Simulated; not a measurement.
**Single-point calculation of Ge$_{7}$Sb$_{16}$Te$_{32}$P (part 2 of 3)**

Ge$_{7}$Sb$_{16}$Te$_{32}$P (defect cell, 56 atoms in the cell); DFT PBE, scalar-relativistic, plane waves, PAW, spin-polarised; cutoff 420 eV, 2×1×1 k-mesh, Gaussian smearing of 0.05 eV, collinear spins. The structure derives from a Materials Project entry.

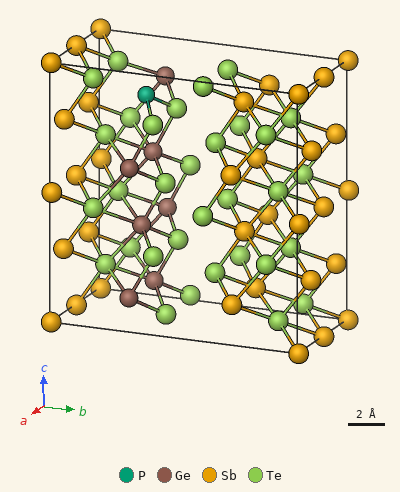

The structure as given in the input (ball-and-stick view of the cell of the calculation, seen slightly off an axis). An atom can appear more than once, as a periodic image.

Log, continued:
```
SCF iter   1: F=—  HF=-357937.316348 eV  |F-HF|=—  |Δ(HF+E_count)|=         —  Δρ=8.16e-3 (↑8.14e-3 ↓8.16e-3)  dr2=1.00e1  dr2_m=8.33e-2  M=0.009 μB ∫|m|=0.125 μB  β_m=0.30  ethr=1.18e-3  ⟨swp⟩=2.5  Hψ=10213  notcnv=0
preconditioner: auto → Resta (q_TF=auto, 2.413 Å⁻¹)  ε∞=4.5  [insulator: Δε(μ)=0.153 eV  Ē_g=8.168 eV  σ=0.050 eV  W_gap=0.97  n_scr=430 (ndim 8)  ℏωp=15.3 eV  f_vac=0.010  D(μ)=1.63/eV (n_scr^D=0)  ε∞_Penn≈4.5]
spin=Collinear: Resta preconditioning applied to the charge; magnetization (m = ρ↑ − ρ↓) channel mixes plain (no charge-response kernel on spin).
SCF iter   2: F=—  HF=-357936.307478 eV  |F-HF|=—  |Δ(HF+E_count)|=    1.01e0  Δρ=5.83e-3 (↑5.83e-3 ↓5.79e-3)  dr2=3.01e0  dr2_m=4.16e-2  M=0.010 μB ∫|m|=0.094 μB  β_m=0.30  ethr=1.17e-3  ⟨swp⟩=4.0  Hψ=2441  notcnv=0
SCF iter   3: F=—  HF=-357935.964965 eV  |F-HF|=—  |Δ(HF+E_count)|=   3.43e-1  Δρ=3.46e-3 (↑3.46e-3 ↓3.44e-3)  dr2=7.72e-1  dr2_m=2.08e-2  M=0.009 μB ∫|m|=0.074 μB  β_m=0.30  ethr=3.52e-4  ⟨swp⟩=3.0  Hψ=2674  notcnv=0  defer=160
SCF iter   4: F=—  HF=-357935.946041 eV  |F-HF|=—  |Δ(HF+E_count)|=   1.89e-2  Δρ=1.45e-3 (↑1.44e-3 ↓1.45e-3)  dr2=1.19e-1  dr2_m=1.04e-2  M=0.007 μB ∫|m|=0.059 μB  β_m=0.30  ethr=9.03e-5  ⟨swp⟩=2.2  Hψ=2575  notcnv=0  defer=306
SCF iter   5: F=—  HF=-357935.952288 eV  |F-HF|=—  |Δ(HF+E_count)|=   6.25e-3  Δρ=7.14e-4 (↑6.95e-4 ↓7.14e-4)  dr2=1.38e-2  dr2_m=5.25e-3  M=0.005 μB ∫|m|=0.046 μB  β_m=0.30  ethr=1.39e-5  ⟨swp⟩=2.0  Hψ=2196  notcnv=0  defer=306
SCF iter   6: F=—  HF=-357935.957739 eV  |F-HF|=—  |Δ(HF+E_count)|=   5.45e-3  Δρ=4.59e-4 (↑4.39e-4 ↓4.59e-4)  dr2=3.42e-3  dr2_m=2.65e-3  M=0.003 μB ∫|m|=0.036 μB  β_m=0.30  ethr=1.61e-6  ⟨swp⟩=2.0  Hψ=2261  notcnv=0  defer=306
SCF iter   7: F=—  HF=-357935.959395 eV  |F-HF|=—  |Δ(HF+E_count)|=   1.66e-3  Δρ=3.00e-4 (↑2.96e-4 ↓3.00e-4)  dr2=8.68e-4  dr2_m=1.34e-3  M=0.003 μB ∫|m|=0.029 μB  β_m=0.30  ethr=3.99e-7  ⟨swp⟩=2.0  Hψ=3046  notcnv=0  defer=306
Mixer restart at iter 7: flushing history
spin-set hold released at iteration 7 (site moments contracting): the magnetisation degrees of freedom join the quasi-Newton model from the next iteration; the mixer history was flushed
SCF iter   8: F=—  HF=-357935.959836 eV  |F-HF|=—  |Δ(HF+E_count)|=   4.41e-4  Δρ=2.17e-4 (↑2.11e-4 ↓2.17e-4)  dr2=4.57e-4  dr2_m=6.79e-4  M=0.002 μB ∫|m|=0.023 μB  β_m=0.65  ethr=1.02e-7  ⟨swp⟩=2.2  Hψ=2080  notcnv=0  defer=306
SCF iter   9: F=—  HF=-357935.960618 eV  |F-HF|=—  |Δ(HF+E_count)|=   7.82e-4  Δρ=4.12e-5 (↑4.12e-5 ↓3.62e-5)  dr2=9.70e-4  dr2_m=6.92e-6  M=0.000 μB ∫|m|=0.007 μB  β_m=0.56  ethr=5.34e-8  ⟨swp⟩=2.0  Hψ=2362  notcnv=0  defer=306
SCF iter  10: F=—  HF=-357935.960607 eV  |F-HF|=—  |Δ(HF+E_count)|=   1.14e-5  Δρ=1.91e-5 (↑1.91e-5 ↓1.86e-5)  dr2=3.13e-5  dr2_m=1.98e-6  M=0.000 μB ∫|m|=0.005 μB  β_m=0.78  ethr=5.34e-8  ⟨swp⟩=2.0  Hψ=2110  notcnv=0  defer=306
SCF iter  11: F=—  HF=-357935.960353 eV  |F-HF|=—  |Δ(HF+E_count)|=   2.54e-4  Δρ=7.74e-6 (↑7.67e-6 ↓7.74e-6)  dr2=2.00e-5  dr2_m=2.12e-7  M=0.000 μB ∫|m|=0.001 μB  β_m=0.81  ethr=3.66e-9  ⟨swp⟩=2.8  Hψ=2711  notcnv=0  defer=306
SCF iter  12: F=—  HF=-357935.960360 eV  |F-HF|=—  |Δ(HF+E_count)|=   7.03e-6  Δρ=4.32e-6 (↑4.32e-6 ↓4.06e-6)  dr2=1.85e-5  dr2_m=1.58e-8  M=-0.000 μB ∫|m|=0.000 μB  β_m=0.66  ethr=2.34e-9  ⟨swp⟩=2.2  Hψ=2376  notcnv=0  defer=306
SCF iter  13: F=—  HF=-357935.960360 eV  |F-HF|=—  |Δ(HF+E_count)|=   3.97e-7  Δρ=1.33e-6 (↑1.33e-6 ↓1.23e-6)  dr2=5.86e-7  dr2_m=4.83e-9  M=-0.000 μB ∫|m|=0.000 μB  β_m=0.77  ethr=2.16e-9  ⟨swp⟩=2.0  Hψ=1998  notcnv=0  defer=306
SCF iter  14: F=—  HF=-357935.960360 eV  |F-HF|=—  |Δ(HF+E_count)|=   1.05e-7  Δρ=5.96e-7 (↑5.63e-7 ↓5.96e-7)  dr2=1.33e-7  dr2_m=1.53e-9  M=-0.000 μB ∫|m|=0.000 μB  β_m=0.75  ethr=6.85e-11  ⟨swp⟩=3.0  Hψ=2535  notcnv=0  defer=306
SCF iter  15: F=-357935.960360 eV  HF=-357935.960360 eV  |F-HF|=1.42e-8  |Δ(HF+E_count)|=   1.90e-8  Δρ=2.68e-7 (↑2.68e-7 ↓2.35e-7)  dr2=2.60e-8  dr2_m=3.21e-10  M=-0.000 μB ∫|m|=0.000 μB  ethr=1.17e-11  ⟨swp⟩=11.0  Hψ=9646  notcnv=0
SCF 1 converged in 15 iterations: F = -357935.960360 eV  dr2 = 2.60e-8
  greatest PAW one-centre occupation: 0.998 electrons in one spin orbital (limit 2), on the Ge atom at site 4 (counted from 0), in its partial waves of l = 2
WARN: the starting moments were not kept: the SCF closed with an absolute magnetisation of 7.4e-5 μB, where they sum to 0.8 μB in size (4 sites). That is at most 0.1 of that sum. Measured as dr2_m measures the in/out step, that magnetisation stands 9.4e-11 eV from none, at or under the dr2_threshold of 1.0e-7 eV: it is no larger than a step whose dr2_m would equal this threshold. The system may hold no moment; this SCF shows only that its start led to no more than that. To try another start: raise the starting moments (crystal.atoms[].spin, magnetization.per_species, magnetization.initial_magnetization, or on a non-collinear deck that types none of these the spinor_matrix: blocks that start its atoms; where the total moment is fixed, keep their sum and leave initial_magnetization as it is; typed ones take the place of any that the run laid by itself, positive ones on a crystal's lanthanoids without a Hubbard term where scf.initial_density.shell_occupations: [] is typed) or, if the notice of its spin-set hold's release reads "site moments contracting" or "site moments show no strong build", lengthen the hold (scf.mixing.spin_hold: { on: { confirm: 4 } }). Each may lead to a state that holds a moment. A second SCF, from the converged charge density, with the starting moments and any scf.initial_density.shell_occupations laid on it anew, would have followed, and was not run: the deck does not ask for one (magnetization.retry_lost_moments is false, the default). To let it run, set magnetization.retry_lost_moments: true and run the deck again, where that key's refused combinations let it; where memory then withholds it, that run's warning says so.
SCF converged after 15 iterations
Magnetization: -0.0000 μB (427.5000 up, 427.5000 down)
Absolute magnetization: 0.0001 μB (∫|ρ↑−ρ↓|, with the PAW one-centre terms)
Spin contamination: 0.0000 ħ² per cell (⟨S²⟩ above its minimum at these occupations)
Per-site moments (μB) at R_I (Å): [(-1.143726396748693e-5, 1.082871741311318), (1.0593875625347693e-6, 1.1667148693613927), (2.0703940824783287e-7, 1.173472401795713), (1.2699041719502546e-6, 1.166136722034685), (2.0159812850764274e-6, 1.1677007515264992), (1.194969487390869e-6, 1.1731308426546303), (1.52570543579931e-7, 1.1711795297494425), (1.2201430195026737e-6, 1.171561104230849), (2.445519626699717e-7, 1.2319305799642946), (2.214379893730387e-7, 1.2430401150977923), (1.00543912745462e-7, 1.2330216827147498), (7.553200021785959e-8, 1.237082378081506), (2.1626637154593723e-7, 1.239960580551118), (1.3031177337175183e-7, 1.2322926210463725), (2.666540504147546e-7, 1.237620177713482), (-2.0477197326825164e-7, 1.2335765451657723), (3.6804683578483624e-7, 1.2472520952693662), (1.4703206378778808e-7, 1.2426743734601222), (6.041332209969038e-7, 1.2523563077432895), (5.184624157045467e-7, 1.243574398520491), (1.709944616201339e-7, 1.238086745897439), (-2.5884650927078035e-7, 1.2437714557048005), (6.595103936995078e-7, 1.2434366511730741), (-1.8851066676864126e-7, 1.243389833986074), (-3.26732981609862e-7, 1.082871741311318), (-1.870031157890983e-7, 1.1731308426546303), (-2.926945460494037e-7, 1.1711795297494425), (-3.283337854910319e-7, 1.0930087270130664), (-4.6081203567546487e-7, 1.089280551560399), (-6.09430638112442e-7, 1.1667148693613927), (-1.3554830923973843e-7, 1.173472401795713), (-7.655389955569723e-7, 1.166136722034685), (-2.3500650048509002e-7, 1.2400853227048685), (-4.786451447660454e-7, 1.2319305799642946), (-1.2951467611712848e-7, 1.237620177713482), (8.219221317580742e-8, 1.2335765451657723), (-4.8307179962780255e-8, 1.2343006593668553), (-4.283636527844216e-7, 1.239960580551118), (-3.730409592027719e-7, 1.2322926210463725), (-1.6343009820582677e-7, 1.237082378081506), (3.4527763396577958e-9, 1.302873512932062), (1.1154645004526922e-7, 1.3018443363339414), (1.1777762933514082e-7, 1.2979724533931734), (1.66643401526184e-7, 1.2975624373108214), (-8.486573905331131e-9, 1.300928853775982), (1.1647650731182833e-7, 1.3062861878460355), (8.808915767682165e-8, 1.3020120069175665), (1.8170746096857564e-7, 1.2927367189434948), (-9.52146824926145e-9, 1.2472300796661153), (1.2838533485056215e-7, 1.2437714557048005), (-1.919574825328049e-7, 1.2426743734601222), (-3.0836061803266806e-7, 1.2528225159864412), (-7.636159765454258e-8, 1.243389833986074), (5.303787858351305e-8, 1.238086745897439), (9.320931275715986e-8, 1.2465120356364814), (-1.6826624635753014e-7, 1.2434366511730741)]
Free energy (F): -357935.960360 eV
Harris-Foulkes:  -357935.960360 eV  (|F-HF|=1.42e-8)
Internal energy: -357935.957037 eV  (E = F + TS)
E sigma→0 (E₀):  -357935.958698 eV
Entropy (-TS):   -0.003323 eV (-0.059 meV/atom)
Fermi energy:    9.047330 eV
--- Per-component energies (eV) ---
  E_band       = -12466.085978
  E_kinetic    = 9885.001815
  E_local      = -86314.468319  (includes V_loc(G=0)·N_el)
  E_nonlocal   = -1219.684445
  E_hartree    = 46351.209569
  E_xc         = -6767.181733
  E_vxc        = -5360.711744  (∫ρ·V_xc dr)
  E_paw        = -237048.342373  (= ΣΔE_a)
  E_vpaw       = -22158.644427  (= ΣTr[D̂ρ^β])
  E_aug_tail   = -0.003751  (compensation charges beyond the density's cutoff)
  E_ewald      = -82822.487800
  E_smearing   = -0.003323  (= −TS)
  E_closure    = -0.000000  (closes the sum)
  Σ components = -357935.960360   (vs F -357935.960360, Δ=0.00e0)
--- Forces (eV/Å), atoms counted from 1 ---
  atom   1  P      0.01818782    -0.00661907    -0.00491122
  atom   2  Ge    -0.01414960     0.00123202    -0.00444554
  atom   3  Ge    -0.00065387    -0.00555842    -0.01098407
  atom   4  Ge    -0.00786868     0.00204374    -0.01292616
  atom   5  Ge     0.01060928     0.00176730    -0.00306707
  atom   6  Ge    -0.00281173    -0.01681933     0.00594136
  atom   7  Ge    -0.00464249     0.00586079    -0.00558513
  atom   8  Ge     0.00779270    -0.00645750    -0.01672499
  atom   9  Sb     0.00569714     0.01263802     0.01780838
  atom  10  Sb    -0.00407857     0.00028408    -0.02203428
  atom  11  Sb     0.00605839     0.01375879     0.02043226
  atom  12  Sb    -0.00020060     0.00160458    -0.01464583
  atom  13  Sb     0.00866926    -0.00853643    -0.01751050
  atom  14  Sb     0.00853161     0.01603452     0.02437956
  atom  15  Sb    -0.00376273    -0.00959973    -0.02906024
  atom  16  Sb    -0.00213471     0.02292865     0.00779125
  atom  17  Sb    -0.00444259    -0.00026152     0.00827974
  atom  18  Sb    -0.00130822    -0.00464472    -0.02058573
  atom  19  Sb     0.00433185    -0.00547726     0.01065932
  atom  20  Sb     0.00058301     0.00593489    -0.00737788
  atom  21  Sb    -0.00221738    -0.00069912    -0.01027300
  atom  22  Sb     0.00075071     0.00318741    -0.00005305
  atom  23  Sb    -0.01073628    -0.00743517    -0.01797652
  atom  24  Sb     0.00168437    -0.01105337    -0.01079717
  atom  25  Te     0.00060272    -0.00769171    -0.00247142
  atom  26  Te     0.00160163     0.00834293     0.00223833
  atom  27  Te     0.00139406    -0.00211358     0.00493945
  atom  28  Te     0.00309629     0.00797153     0.01754989
  atom  29  Te    -0.02033678     0.01173422    -0.00288929
  atom  30  Te     0.00613695    -0.00427692     0.00091902
  atom  31  Te     0.00254676     0.00465496     0.00179521
  atom  32  Te     0.00060361     0.00082110    -0.00281539
  atom  33  Te    -0.01281942    -0.00497687    -0.00025700
  atom  34  Te     0.00659715    -0.00419821    -0.00719617
  atom  35  Te    -0.01090656    -0.00260933    -0.00507217
  atom  36  Te     0.00783477    -0.00593900    -0.00480566
  atom  37  Te     0.00498563    -0.01473689     0.00530911
  atom  38  Te    -0.00889886    -0.00205776    -0.01525826
  atom  39  Te     0.01069518    -0.00415418    -0.00386745
  atom  40  Te    -0.00599061    -0.00035963    -0.00229927
  atom  41  Te    -0.00950761    -0.00214992     0.01416794
  atom  42  Te     0.00829058     0.00099055     0.00542833
  atom  43  Te    -0.00923073    -0.00530133     0.01009712
  atom  44  Te    -0.00121127     0.00462239     0.00723919
  atom  45  Te     0.00633433    -0.00209145     0.00332684
  atom  46  Te    -0.00974084    -0.00280634     0.00113202
  atom  47  Te     0.01305780    -0.00264543     0.02216431
  atom  48  Te     0.00188208     0.00347811     0.00634576
  atom  49  Te    -0.00640276     0.00274842     0.00355675
  atom  50  Te     0.00796738     0.00498161    -0.00259611
  atom  51  Te    -0.00035919    -0.00180853     0.01376995
  atom  52  Te     0.00055861     0.00996968     0.01665442
  atom  53  Te    -0.00370249     0.00547151     0.00249498
  atom  54  Te     0.00317979    -0.00775338     0.00957593
  atom  55  Te    -0.00073338     0.01110879     0.00520829
  atom  56  Te    -0.00141401    -0.00333872     0.00926071
  max |Σ_I F_I| component: 2.12e-5 eV/Å
--- Band table (eV) ---
  k-point 0 ↑: bands = ["-28.3294", "-28.3273", "-28.3199", "-28.3180", "-28.3168", "-28.3160", "-28.3155", "-28.3154", "-28.3145", "-28.3075", ... 304 levels left out ..., "-0.4127", "-0.2850", "-0.2796", "-0.2337", "-0.1520", "-0.1428", "-0.1277", "0.6670", "0.6779", "0.7078", "0.7222", "0.7530", "0.7852", "1.4229", "1.5173", "1.6303", "2.3283", "3.2116", "3.2278", "3.3060", "3.8374", "3.8542", "3.8845", "3.8883", "4.0942", "4.2369", "4.2828", "4.4389", "4.4578",
      "4.4935", "4.5214", "4.6172", "4.7092", "4.7440", "4.7756", "4.8088", "4.8593", "4.8733", "4.9082", "4.9197", "5.0405", "5.1042", "5.1329", "5.1729", "5.1853", "5.2809", "5.3025", "5.3456", "5.4020", "5.4139", "5.5266", "5.5344", "5.5508", "5.6556", "5.6829", "5.6964", "5.7079", "5.7675", "5.8235", "5.8700", "5.8918", "5.9645", "6.0240", "6.0651", "6.0695", "6.1788", "6.2022", "6.2735", "6.2931",
      "6.3277", "6.4065", "6.5290", "6.5512", "6.6382", "6.6746", "6.6803", "6.7070", "6.7592", "6.7748", "6.8172", "6.8187", "6.8326", "6.8810", "6.9772", "6.9921", "7.0282", "7.0408", "7.1765", "7.1871", "7.2074", "7.2507", "7.2787", "7.3338", "7.3570", "7.3660", "7.3875", "7.4391", "7.4568", "7.4638", "7.4684", "7.6215", "7.6508", "7.6713", "7.6856", "7.7156", "7.9048", "7.9289", "7.9342", "7.9963",
      "8.0931", "8.1303", "8.1898", "8.6155", "8.9742", "9.1205", "9.2043", "9.2355", "9.4550", "9.5060", "9.5459", "9.5983", "9.6319", "9.6425", "9.6515", "9.7295", "9.7384", "9.7968", "9.8623", "9.8856", "9.9227", "9.9314", "9.9415", "9.9769", "9.9949", "10.0023", "10.0795", "10.0832", "10.1188", "10.1305", "10.2592", "10.3988", "10.4861", "10.5419", "10.5990", "10.6132", "10.7637", "10.8448", "10.8487", "10.8674",
      "10.9489", "11.0068", "11.0216", "11.2119", "11.2402", "11.2587", "11.3605", "11.3889", "11.4166", "11.4365", "11.5082", "11.5252", "11.5858", "11.6111", "11.6356", "11.6513", "11.6696", "11.6805", "11.6911", "11.7961", "11.8460", "11.8739", "11.9782", "12.1051", "12.2660", "12.2918", "12.3038", "12.3439", "12.4961", "12.6044", "12.6226", "12.6554", "12.6841", "12.6868", "12.8467", "12.9519", "13.0040", "13.0866", "13.2043", "13.2484",
      "13.3088", "13.3285", "13.3594", "13.3986", "13.4489", "13.4849", "13.6379", "13.6858", "13.6994", "13.7460", "13.8783"]
```

The run behind this (56 atoms in its input) took 73 s on 8 threads of AMD EPYC 9R45 (Zen 5), with a peak memory of 12 GiB. Command: `dft run input.yaml --threads 8 --pin off --max-ram 16384MiB --backend cpu --events-out ev --progress --plain --runs-dir out`. The host was shared, and the program was a development build.
